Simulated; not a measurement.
## Energy of AlN along a strain of the cell

System: AlN (Fm-3m, 2 atoms in the cell).
Method: DFT PBE, scalar-relativistic, plane waves, PAW, PAW set soft_1, no spin polarisation.

The 5 runs differ only in the geometry, by a strain of the cell at fixed fractional positions. Against run 3, the strain is εxx = 0.62 η, εxy = η, εxz = η, εyy = 0.62 η, εyz = η and εzz = 0.62 η. The structure derives from a Materials Project entry.

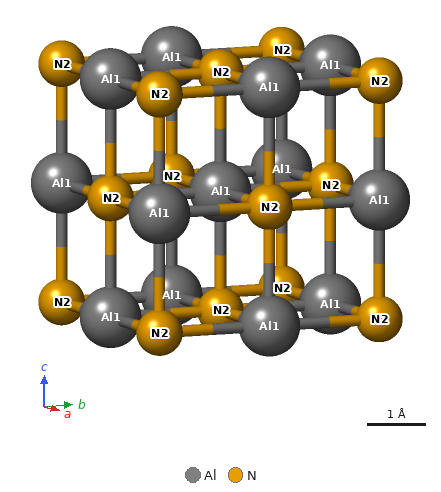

Figure 1. The structure of run 3 (ball-and-stick view of the cell 4 times as large as that of the calculation, set on its symmetry axes, seen slightly off an axis; atoms are numbered from 1 in the order of the input).

**Input of run 3**
```yaml
crystal:
  lattice:
    - [0.0, 2.0877594787, 2.0877594787]
    - [2.0877594787, 0.0, 2.0877594787]
    - [2.0877594787, 2.0877594787, 0.0]
  atoms:
    - { symbol: Al, position: [0.5, 0.5, 0.5] }
    - { symbol: "N", position: [0.0, 0.0, 0.0] }
basis:
  ecutwfc: 520.0
kpoints:
  mp_grid: { grid: [10, 10, 10] }
hamiltonian:
  xc: pbe
  pseudopotentials: { kind: paw, paw: { folder: soft_1 } }
scf:
  occupations: { method: gaussian, width: 0.05 }
output:
  forces: true
  stress: true
  eigenvalues: true
```

Command:
```bash
dft run input.yaml --threads 1 --pin off --max-ram 2048MiB --backend cpu --events-out ev --progress --plain --runs-dir out
```

Lattice vectors (Å) and fractional positions of run 3:
```
   0.000000    2.087759    2.087759
   2.087759    0.000000    2.087759
   2.087759    2.087759    0.000000
Al  0.500000  0.500000  0.500000
N   0.000000  0.000000  0.000000
```

Run 4 differs from it as follows:
```diff
-    - [0.0, 2.0877594787, 2.0877594787]
-    - [2.0877594787, 0.0, 2.0877594787]
-    - [2.0877594787, 2.0877594787, 0.0]
+    - [0.0857478402, 2.1569517094, 2.1569517094]
+    - [2.1569517094, 0.0857478402, 2.1569517094]
+    - [2.1569517094, 2.1569517094, 0.0857478402]
```

**Results, with one run withheld**

| run | strain parameter η (%) | free energy per atom, from the lowest run given (meV) | pressure (GPa) | gap on the mesh (eV) |
| --- | --- | --- | --- | --- |
| 1 | −3.8448 | 103.92 | 1.03 | 2.59 |
| 2 | −1.9649 | 9.34 | −8.82 | 3.31 |
| 3 | 0.0000 | 0.00 | −16.56 | 3.73 |
| 4 | 2.0526 | ? | ? | ? |
| 5 | 4.2012 | 251.49 | −26.22 | 2.04 |

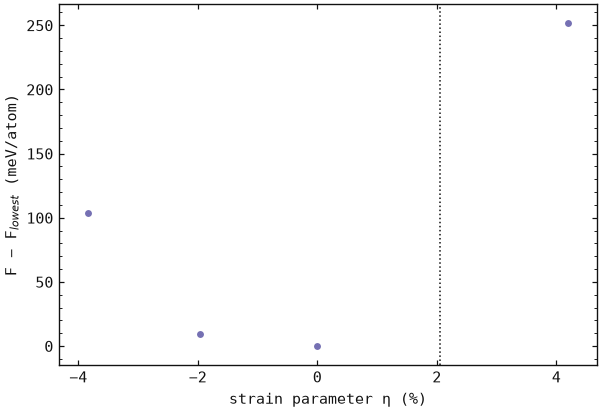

Figure 2. Free energy per atom of the runs given; the dotted line marks run 4.

Fit the runs given and predict run 4.

A quadratic polynomial in the coordinate, fitted to the 4 runs given, misses them by at most 2.31 meV per atom. With x = η + 0.4021, it reads F = −5.7707 + 5.8572 x + 10.88 x² (meV per atom). At run 4 it gives 74.16 meV per atom, and the run itself gives 79.99. The fit has its minimum at η = −0.6713 %. The gap on the mesh lies between 2.04 eV (run 5) and 3.73 eV (run 3); run 4 has 2.97 eV. These are gaps of this functional on this mesh, which can miss the band edges; they aren't the measured gap.

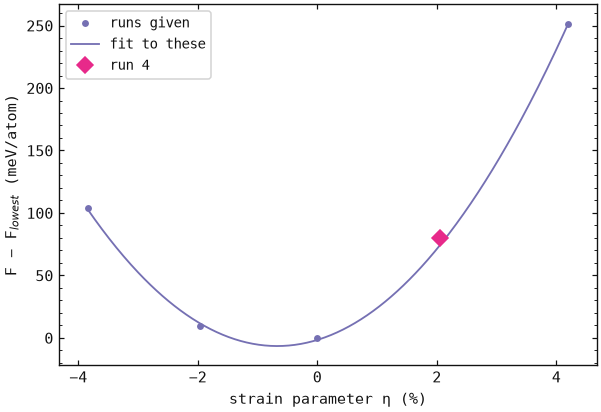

Figure 3. The fit and the withheld run.

**Output, shortened to warnings, some set-up lines, iterations and results (run 4)**
```
Basis set: ecut = 520 eV, 531 PW (Γ), exchange–correlation on 48×48×48 points (8 copies of the dense FFT grid, shifted against one another)
Symmetry: 12 space group operations
k-points: 116 of 1000
Initial density: superposition of atomic densities (chi_scale 0.1, normalization cell, long waves kept (reshape's long-wave potential 0.00 eV rms))
[...]
SCF iter   1: F=—  HF=-924.579599 eV  |F-HF|=—  |Δ(HF+E_count)|=         —  Δρ=1.14e-1  dr2=3.06e0  ethr=3.10e-3  ⟨swp⟩=4.5  Hψ=6368  notcnv=0
SCF iter   2: F=—  HF=-923.804281 eV  |F-HF|=—  |Δ(HF+E_count)|=   7.75e-1  Δρ=4.12e-2  dr2=3.96e-1  ethr=3.10e-3  ⟨swp⟩=2.7  Hψ=2735  notcnv=0
SCF iter   3: F=—  HF=-923.689612 eV  |F-HF|=—  |Δ(HF+E_count)|=   1.15e-1  Δρ=6.59e-3  dr2=5.89e-3  ethr=3.10e-3  ⟨swp⟩=2.5  Hψ=1753  notcnv=0
SCF iter   4: F=—  HF=-923.688341 eV  |F-HF|=—  |Δ(HF+E_count)|=   1.27e-3  Δρ=2.76e-4  dr2=5.06e-6  ethr=7.36e-5  ⟨swp⟩=2.5  Hψ=1523  notcnv=0
SCF iter   5: F=—  HF=-923.688345 eV  |F-HF|=—  |Δ(HF+E_count)|=   3.45e-6  Δρ=3.89e-5  dr2=1.42e-7  ethr=6.33e-8  ⟨swp⟩=2.3  Hψ=1390  notcnv=0
SCF iter   6: F=-923.688345 eV  HF=-923.688345 eV  |F-HF|=4.29e-10  |Δ(HF+E_count)|=   4.31e-8  Δρ=1.78e-6  dr2=6.43e-10  ethr=1.25e-9  ⟨swp⟩=5.1  Hψ=4419  notcnv=0
SCF 1 converged in 6 iterations: F = -923.688345 eV  dr2 = 6.43e-10
SCF converged after 6 iterations
Free energy (F): -923.688345 eV
Harris-Foulkes:  -923.688345 eV  (|F-HF|=4.29e-10)
Internal energy: -923.688345 eV  (E = F + TS)
E sigma→0 (E₀):  -923.688345 eV
Fermi energy:    11.196390 eV
--- Per-component energies (eV) ---
  E_band       = 28.356277
  E_kinetic    = 153.949178
  E_local      = -168.762323  (includes V_loc(G=0)·N_el)
  E_nonlocal   = 42.732518
  E_hartree    = 64.929381
  E_xc         = -98.479044
  E_vxc        = -106.431875  (∫ρ·V_xc dr)
  E_paw        = -596.748570  (= ΣΔE_a)
  E_vpaw       = -22.989587  (= ΣTr[D̂ρ^β])
  E_aug_tail   = -0.000037  (compensation charges beyond the density's cutoff)
  E_ewald      = -321.309448
  E_smearing   = -0.000000  (= −TS)
  E_closure    = -0.000000  (closes the sum)
  Σ components = -923.688345   (vs F -923.688345, Δ=0.00e0)
--- Forces (eV/Å), atoms counted from 1 ---
  atom   1  Al    -0.00000000    -0.00000000    -0.00000000
  atom   2  N     -0.00000000    -0.00000000    -0.00000000
  max |Σ_I F_I| component: 3.16e-30 eV/Å
--- Stress (GPa, compression-positive) ---
      -22.326448     -11.062245     -11.062245
      -11.062245     -22.326448     -11.062245
      -11.062245     -11.062245     -22.326448
  P = ⅓ Tr σ = -22.3264 GPa (-223.264 kbar)
```

Cost: 5 timed runs behind this (PBE single point; inputs of 2 atoms) took 1.6 to 3 s of wall time each (median 2.9 s), on one thread of Arm Neoverse N1. The hosts were shared with other jobs. The program was a development build.
